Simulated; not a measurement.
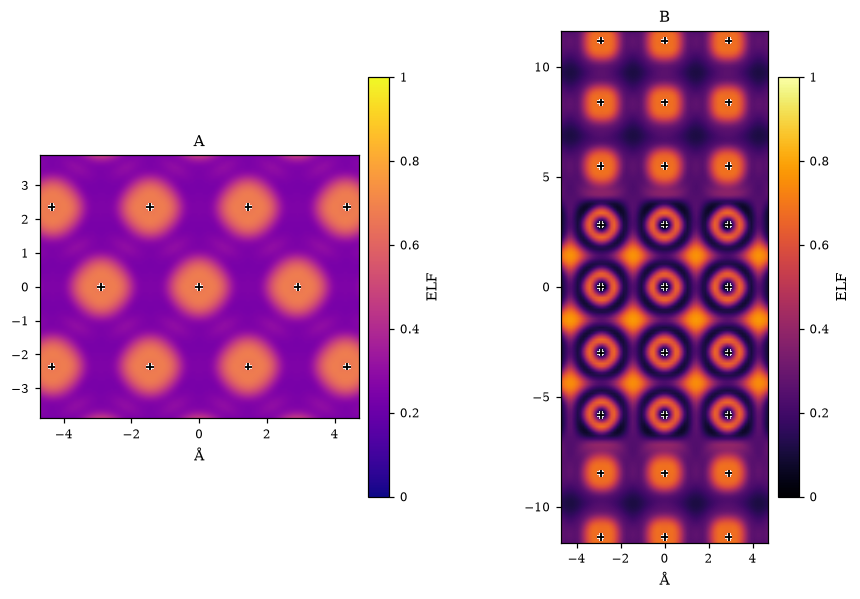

The ELF of 2 systems, each on a plane through atoms (crosses mark nuclei in the plane).

The calculation used an electronic-structure code, DFT PBE, scalar-relativistic, plane waves, PAW.

System 1: Pt, the (101) plane of the conventional cell. Space group R-3m; computed pressure about −6 GPa in this cell.

```
CELL_PARAMETERS angstrom
2.90765 0.00000 0.00095
-1.45382 2.51810 0.00000
0.00215 0.00124 6.61188
ATOMIC_POSITIONS crystal
Pt 0.33333 0.66667 0.66667
Pt 0.00000 0.00000 0.00000
Pt 0.66667 0.33333 0.33333
```

System 2: TiPt (interface cell), the (100) plane of the calculation cell. Computed pressure about −3 GPa in this cell; computed without spin polarisation.

```cif
data_structure
_symmetry_space_group_name_H-M 'P 1'
_symmetry_Int_Tables_number 1
_cell_length_a 2.9076
_cell_length_b 2.9076
_cell_length_c 22.5666
_cell_angle_alpha 90.000
_cell_angle_beta 58.970
_cell_angle_gamma 120.000
_cell_volume 132.77
loop_
_atom_site_label
_atom_site_type_symbol
_atom_site_fract_x
_atom_site_fract_y
_atom_site_fract_z
_atom_site_occupancy
Ti1 Ti 0.51700 0.25850 0.02794 1
Ti2 Ti 0.51443 0.25721 0.15345 1
Ti3 Ti 0.45217 0.22608 0.29010 1
Ti4 Ti 0.44960 0.22480 0.41560 1
Pt1 Pt 0.50799 0.25399 0.52967 1
Pt2 Pt 0.48213 0.24106 0.65947 1
Pt3 Pt 0.48447 0.24224 0.78407 1
Pt4 Pt 0.45861 0.22930 0.91388 1
```

Match each panel to its system.

Panel A is system 1, Pt: the plane holds Pt. Pt–Pt (2.77 Å): the ELF is about 0.30 at the midpoint: no shared electron pair shows on this line. Panel B is system 2, TiPt: the plane holds Ti and Pt. Ti–Pt (2.66 Å): the ELF is about 0.35 at the midpoint.

Cost: of two timed runs behind this (PBE cell relaxation), the shorter needed 27 s of wall time and the longer 6.6 min, on one thread of Intel Xeon at 2.7 GHz. Launch command: `dft run input.yaml --threads 1 --pin off --max-ram 2560MiB --backend cpu --events-out ev --progress --plain --runs-dir out`. The hosts were shared, and the program was a development build.
